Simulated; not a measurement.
Single-point calculation, with input and output: AlCu (part 2 of 2)

The same run, continued: AlCu (slab, 20 atoms in the cell); DFT PBE, scalar-relativistic, plane waves, PAW, no spin polarisation; cutoff 420 eV, 9×6×1 k-mesh, Gaussian smearing of 0.1 eV. The structure derives from an entry of the Crystallography Open Database. It belongs to a series of runs on one base structure; here: (0 0 1) slab cut from the bulk.

Geometry of the input (Å; fractional positions):
```
4.1033  0.0000  0.0000
-2.0516  6.0480  0.0000
0.0000  0.0000  25.5162
Cu 0.3263  0.6526  0.2939
Al 0.5307  0.0614  0.3272
Al 0.7823  0.5646  0.3470
Cu 0.1580  0.3161  0.3553
Cu 0.3629  0.7257  0.3933
Al 0.9895  0.9789  0.4053
Cu 0.6161  0.2321  0.4173
Cu 0.8209  0.6417  0.4553
Al 0.1966  0.3933  0.4636
Al 0.4482  0.8964  0.4834
Cu 0.6526  0.3052  0.5166
Al 0.8570  0.7140  0.5499
Al 0.1086  0.2172  0.5697
Cu 0.4843  0.9687  0.5780
Cu 0.6892  0.3783  0.6160
Al 0.3158  0.6315  0.6280
Cu 0.9424  0.8847  0.6400
Cu 0.1472  0.2944  0.6780
Al 0.5229  0.0459  0.6863
Al 0.7745  0.5490  0.7061
```

Output, continued:
```
  k-point 0: bands = ["-110.7703", "-110.7584", "-110.6443", "-110.6160", "-110.5950", "-110.5817", "-110.5618", "-110.3189", "-110.2976", "-109.5211", "-68.1527", "-68.1389", "-68.1255", "-68.1109", "-68.1068", "-68.1010", "-68.0608", "-68.0100", "-67.9878", "-67.9830", "-67.9802", "-67.9801", "-67.9693", "-67.9614", "-67.9501", "-67.9401", "-67.9378", "-67.9292", "-67.9279", "-67.9100", "-67.8889", "-67.7407", "-67.7119", "-67.7074", "-67.7070", "-67.5948", "-67.5630", "-66.9448", "-66.9053", "-66.8712", "-7.5460", "-6.9479", "-5.4332", "-4.1017", "-3.9994", "-3.5676", "-3.2848", "-3.1970", "-2.6121", "-2.3262", "-2.2824", "-2.1165", "-2.0751", "-1.8491", "-1.8403", "-1.7023", "-1.6395", "-1.5640", "-1.4587", "-1.4470", "-1.4438", "-1.4381", "-1.4244", "-1.3871", "-1.3369", "-1.2397", "-1.2232", "-1.1912", "-1.1145", "-1.0790", "-1.0216", "-0.9945", "-0.9663", "-0.8035", "-0.7881", "-0.7490", "-0.7187", "-0.6412", "-0.5901", "-0.5281", "-0.5025", "-0.4526", "-0.4134", "-0.3506", "-0.3226", "-0.3157", "-0.2922", "-0.2797", "-0.2502", "-0.1819", "-0.1443", "-0.1050", "0.0107", "0.0836", "0.1552", "0.2673", "0.3411", "0.3567", "0.3880", "0.6200", "0.7795", "1.1675", "1.4666", "1.9172", "2.2704", "2.3456", "2.7512", "2.9491", "3.0048", "3.0146", "3.2864", "4.0511", "4.3436", "4.4273", "4.4989", "4.7509", "4.9389", "4.9688", "5.1415", "5.4772", "5.7903", "5.9896", "6.1375", "6.1389", "6.4933", "6.8067", "7.1726", "7.2905", "7.3717", "7.6427", "7.6705", "7.7471"]
  k-point 1: bands = ["-110.7703", "-110.7584", "-110.6443", "-110.6160", "-110.5950", "-110.5817", "-110.5618", "-110.3189", "-110.2976", "-109.5211", "-68.1527", "-68.1389", "-68.1255", "-68.1109", "-68.1068", "-68.1010", "-68.0608", "-68.0100", "-67.9878", "-67.9830", "-67.9802", "-67.9801", "-67.9693", "-67.9614", "-67.9501", "-67.9401", "-67.9378", "-67.9292", "-67.9279", "-67.9100", "-67.8889", "-67.7407", "-67.7119", "-67.7074", "-67.7070", "-67.5948", "-67.5630", "-66.9448", "-66.9053", "-66.8712", "-7.4323", "-6.8361", "-5.3376", "-4.8386", "-4.2933", "-3.9451", "-3.1322", "-2.7343", "-2.5289", "-2.3274", "-2.3071", "-2.0537", "-1.9254", "-1.8748", "-1.7687", "-1.7066", "-1.6909", "-1.6022", "-1.4819", "-1.4587", "-1.4376", "-1.4058", "-1.3619", "-1.3467", "-1.3151", "-1.2469", "-1.2181", "-1.1487", "-1.1160", "-1.0745", "-1.0227", "-0.9458", "-0.9310", "-0.8000", "-0.7713", "-0.7259", "-0.7207", "-0.6574", "-0.5857", "-0.5486", "-0.5054", "-0.4215", "-0.4123", "-0.3633", "-0.3238", "-0.3224", "-0.3022", "-0.2894", "-0.2502", "-0.2058", "-0.1430", "-0.1066", "-0.0318", "0.1640", "0.2222", "0.2490", "0.3264", "0.3918", "0.4011", "0.6332", "0.9405", "1.3581", "1.5834", "1.6141", "2.0017", "2.2830", "2.6786", "2.9146", "3.2013", "3.7100", "3.8365", "3.9616", "4.1594", "4.3388", "4.4333", "5.0311", "5.1418", "5.2296", "5.2557", "5.4941", "5.6436", "5.8785", "6.2018", "6.5624", "6.7065", "6.7099", "6.9790", "7.1112", "7.3752", "7.4420", "7.5435", "7.7024"]
  k-point 2: bands = ["-110.7703", "-110.7584", "-110.6443", "-110.6160", "-110.5950", "-110.5817", "-110.5618", "-110.3189", "-110.2976", "-109.5211", "-68.1527", "-68.1389", "-68.1255", "-68.1109", "-68.1068", "-68.1010", "-68.0608", "-68.0100", "-67.9878", "-67.9830", "-67.9802", "-67.9801", "-67.9693", "-67.9614", "-67.9501", "-67.9401", "-67.9378", "-67.9291", "-67.9280", "-67.9100", "-67.8889", "-67.7407", "-67.7119", "-67.7074", "-67.7070", "-67.5948", "-67.5630", "-66.9448", "-66.9053", "-66.8712", "-7.0943", "-6.5065", "-5.7631", "-5.2633", "-4.9350", "-3.9052", "-3.6208", "-2.8780", "-2.4184", "-2.1316", "-2.0074", "-1.9189", "-1.8957", "-1.7889", "-1.7624", "-1.6871", "-1.6600", "-1.6015", "-1.4856", "-1.4609", "-1.4241", "-1.3962", "-1.3606", "-1.3170", "-1.2672", "-1.2564", "-1.1979", "-1.1326", "-1.1000", "-1.0155", "-0.9434", "-0.8684", "-0.8410", "-0.8018", "-0.7424", "-0.7093", "-0.6986", "-0.6514", "-0.6178", "-0.5785", "-0.5281", "-0.4613", "-0.4152", "-0.3602", "-0.3482", "-0.3184", "-0.3077", "-0.2672", "-0.2255", "-0.2000", "-0.1416", "-0.0931", "-0.0580", "0.1010", "0.2009", "0.2493", "0.3943", "0.3995", "0.5306", "1.0141", "1.1323", "1.2503", "1.5803", "1.7476", "1.8437", "2.5095", "2.8000", "3.4864", "3.6462", "3.7428", "4.1291", "4.1836", "4.2855", "4.6254", "4.7702", "4.9340", "5.0564", "5.1281", "5.3439", "5.4731", "5.6526", "6.0713", "6.1844", "6.2879", "6.5203", "6.6544", "6.9424", "6.9996", "7.1359", "7.2806", "7.5440", "7.5579"]
  k-point 27: bands = ["-110.7703", "-110.7584", "-110.6443", "-110.6160", "-110.5950", "-110.5817", "-110.5618", "-110.3190", "-110.2977", "-109.5211", "-68.1530", "-68.1392", "-68.1252", "-68.1107", "-68.1070", "-68.1011", "-68.0608", "-68.0103", "-67.9877", "-67.9830", "-67.9801", "-67.9799", "-67.9693", "-67.9616", "-67.9502", "-67.9401", "-67.9377", "-67.9293", "-67.9280", "-67.9103", "-67.8887", "-67.7407", "-67.7119", "-67.7073", "-67.7070", "-67.5948", "-67.5629", "-66.9449", "-66.9053", "-66.8712", "-5.8074", "-5.2245", "-4.2240", "-3.8878", "-3.8643", "-3.6763", "-3.4179", "-2.9986", "-2.8710", "-2.7120", "-2.6291", "-2.5862", "-2.2864", "-2.0396", "-1.8690", "-1.8277", "-1.7058", "-1.6631", "-1.5471", "-1.4970", "-1.3791", "-1.3061", "-1.2923", "-1.2659", "-1.2027", "-1.1683", "-1.1618", "-1.0920", "-0.9859", "-0.9564", "-0.9321", "-0.9190", "-0.8832", "-0.8695", "-0.8445", "-0.7638", "-0.6970", "-0.6529", "-0.6360", "-0.6014", "-0.5885", "-0.5253", "-0.4749", "-0.4520", "-0.3971", "-0.3669", "-0.3099", "-0.2743", "-0.2438", "-0.2319", "-0.2086", "-0.1300", "-0.1069", "-0.0777", "0.0483", "0.1098", "0.1770", "0.1914", "0.2599", "0.3540", "0.4151", "0.4487", "0.5474", "0.6116", "0.8873", "1.0467", "1.2703", "1.5595", "1.7148", "2.3356", "2.5395", "2.7757", "2.9124", "3.1769", "4.0045", "4.6007", "4.8885", "5.1237", "5.2545", "5.4340", "5.6560", "5.8625", "6.0400", "6.4795", "6.7026", "6.8769", "7.1205", "7.3353", "7.6170", "7.8028", "7.9466", "8.2218"]
```

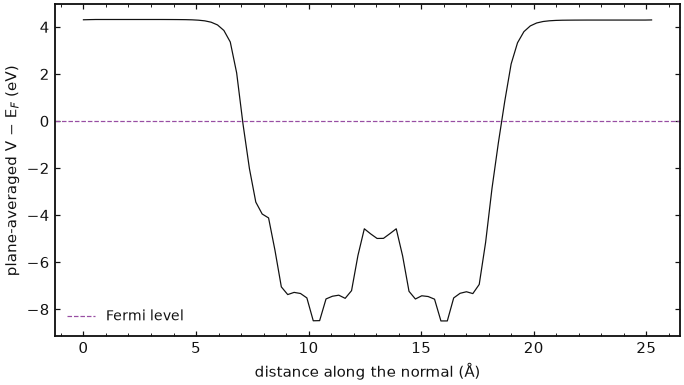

**Figure 1.** Plane average of the electrostatic potential energy of an electron across the cell, from the Fermi level. The vacuum level lies 4.29 eV above the Fermi level on the upper side and 4.32 eV on the lower.

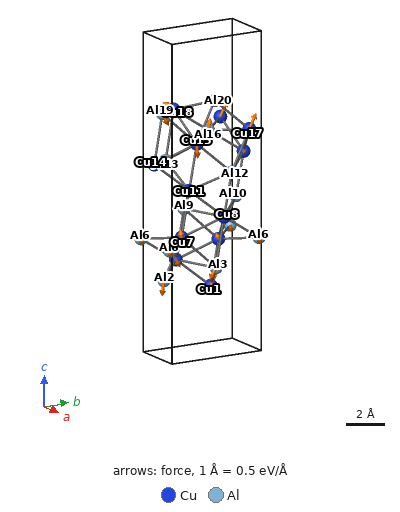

**Figure 2.** Forces on the atoms as orange arrows (ball-and-stick view of the cell of the calculation, with the vacuum cut short, seen slightly off an axis; atoms are numbered from 1 in the order of the input); the smallest are left out. The largest act on Cu1 (0.74 eV/Å); Cu17 (0.47 eV/Å); Al2 (0.44 eV/Å); Cu15 (0.41 eV/Å), among others. The geometry is not a stationary point of this energy.

Key numbers:

| quantity | value |
| --- | --- |
| outcome | converged |
| electrons treated | 220 |
| free energy | −71626.1699 eV |
| work function, top face | 4.29 eV |
| work function, bottom face | 4.32 eV |
| Fermi energy | 2.911 eV |
| gap on the k-point mesh | none (metallic) |
| work function (upper face) | 4.29 eV |
| largest force (length of the vector) | 0.736 eV/Å |
| hardware | 2 threads of Arm Neoverse V2, 24 GiB of memory available, shared host |
| wall time | 3.3 min (CPU time 6.6 min) |
| peak memory | 2 GiB |

The program warns: the k-point mesh lowers the symmetry that the run can use.
